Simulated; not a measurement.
A series of calculations on TaSe2

### A change

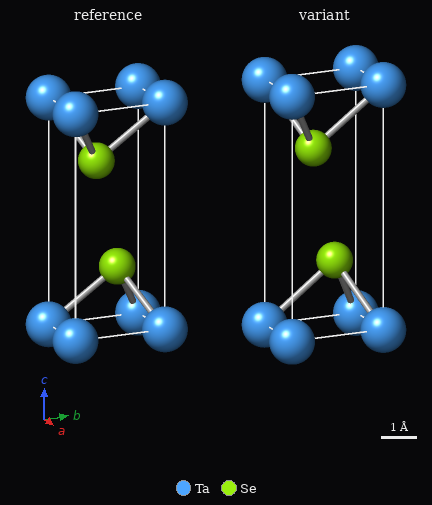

Left: a symmetric starting cell of TaSe₂. Right: the same structure after one change, at the same scale. Style: ball-and-stick. Shown: the cell of the calculation, slightly off an axis.

Method: DFT PBE, scalar-relativistic, plane waves, PAW. Set-up: plane-wave cutoff 420 eV; k-point mesh 12 × 12 × 6; occupations gaussian; smearing width 0.1 eV; no spin polarisation.

> What distinguishes the right structure from the left one?

The cell is strained by +8.1 % along c and +2.1 % across it (volume +12.6 %) and atoms are displaced by up to 0.04 Å (root mean square over those that move 0.03 Å) relative to the cell: Ta 0.01 Å along −c. No relaxation follows. The starting cell wasn't computed here and needn't be at equilibrium, so the pressure needn't be due to the change alone.

> How do the computed properties respond?

The pressure is −10.3 GPa (not all of it need come from the change, since the unchanged cell can be under pressure at this level too). The principal stresses (compression positive) are −14.0 GPa along c and −8.5 GPa across it. The largest force is 2.1 eV/Å, on a Se atom. The forces point straight back along the displacements (cosine −0.98). Near-neighbour distances before and after: Se–Ta 2.599 → 2.726 to 2.753 Å. The space group (tolerance 0.01 Å) goes from P-3m1 (No. 164) to P3m1 (No. 156).

### A change

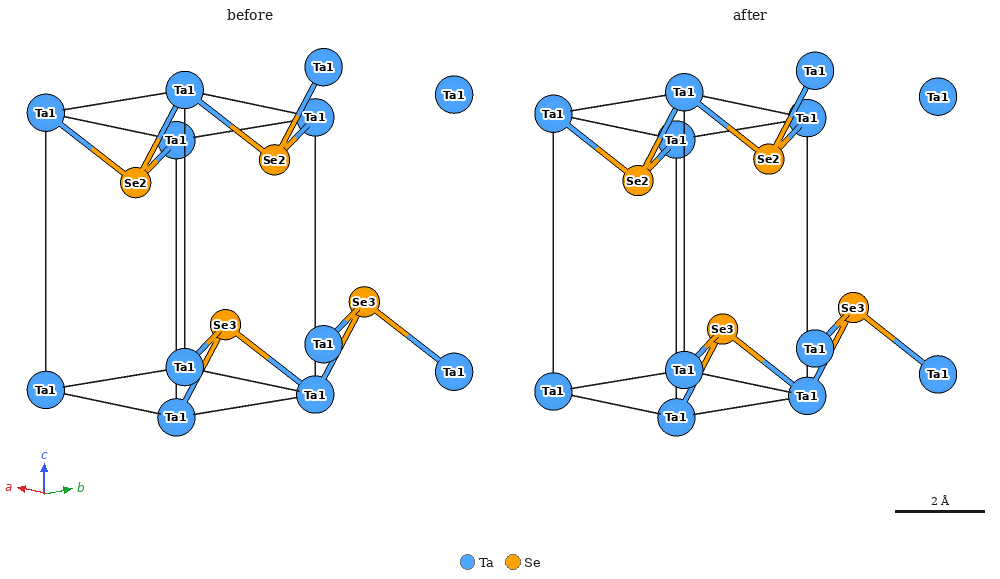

Left: a symmetric starting cell of TaSe$_{2}$. Right: the same structure after one change, at the same scale. Style: ball-and-stick. Shown: the cell of the calculation, repeated 1 × 2 × 1 with one cell outlined, from a free direction.

All numbers below come from DFT PBE, scalar-relativistic, plane waves, PAW. Set-up: plane-wave cutoff 420 eV; k-point mesh 15 × 15 × 6; occupations gaussian; smearing width 0.1 eV; no spin polarisation.

**What was changed?**

The cell is strained by +0.2 % along c and −5.8 % across it (volume −11.0 %) and the Se atoms are displaced by 0.07 Å relative to the cell: Se3 0.07 Å along −c. No relaxation follows. The starting cell wasn't computed here and needn't be at equilibrium, so the pressure needn't be due to the change alone.

**What does the change do?**

The pressure is 23.6 GPa (not all of it need come from the change, since the unchanged cell can be under pressure at this level too). The principal stresses (compression positive) are 25.4 GPa along c and 22.7 GPa across it. The largest forces, 3.2 eV/Å, act on Se2 and Se3; on Se2 it points along −c. The forces point straight back along the displacements (cosine −1.00). Near-neighbour distances before and after: Se–Ta 2.599 → 2.464 Å. The space group stays P-3m1 (No. 164).

### Distortion

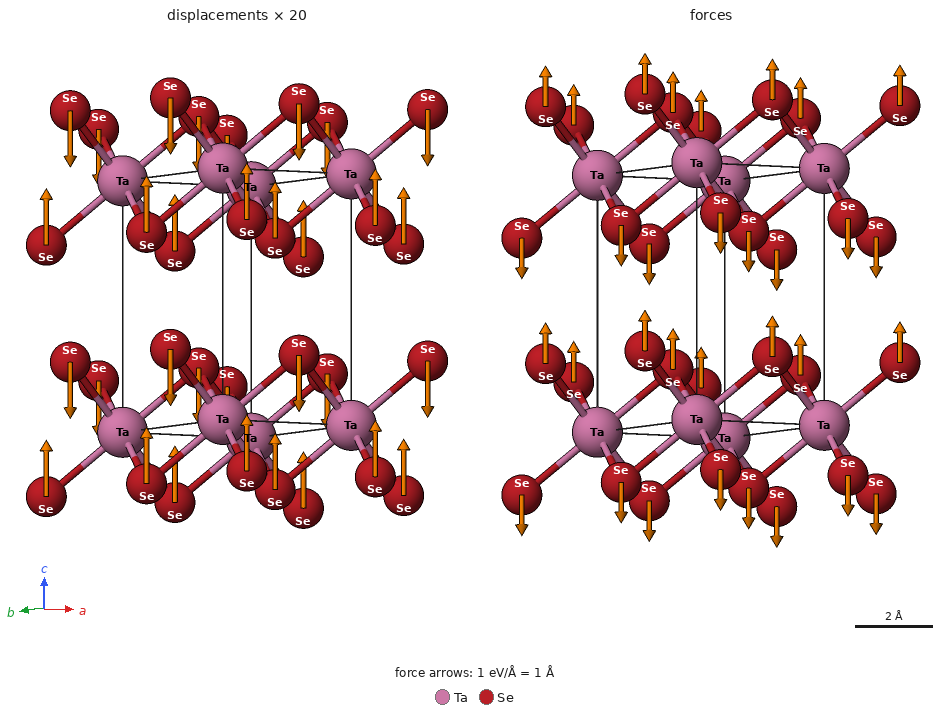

Left: a symmetric starting cell of TaSe₂, with orange arrows for the displacements applied to it (without the part that the change of the cell carries along). Right: the displaced structure with the computed forces. Besides, the cell is strained by +2.2 % along c and −0.8 % across it (volume +0.4 %). Style: ball-and-stick. Shown: the cell of the calculation, from a free direction.

These are results of DFT PBE, scalar-relativistic, plane waves, PAW, not measurements. (plane-wave cutoff 420 eV; k-point mesh 15 × 15 × 6; occupations gaussian; smearing width 0.1 eV; no spin polarisation)

Question: How do the forces relate to the distortion?

Answer: The Se atoms are displaced by 0.08 Å relative to the cell. No relaxation follows. The starting cell wasn't computed here and needn't be at equilibrium, so the pressure needn't be due to the change alone. Among the bonded contacts that change: Se–Ta 2.599 → 2.561 Å. The space group stays P-3m1 (No. 164). The pressure is 5.7 GPa (not all of it need come from the change, since the unchanged cell can be under pressure at this level too). The principal stresses (compression positive) are 7.9 GPa along c and 4.6 GPa across it. The largest forces, 1.1 eV/Å, act on 2 Se atoms of the calculation's cell. The forces point straight back along the displacements (cosine −1.00).

Cost: 3 timed runs behind this (PBE single point; inputs of 3 atoms) took 10 to 12 s of wall time each, on one thread (processor not recorded). The program was a development build.
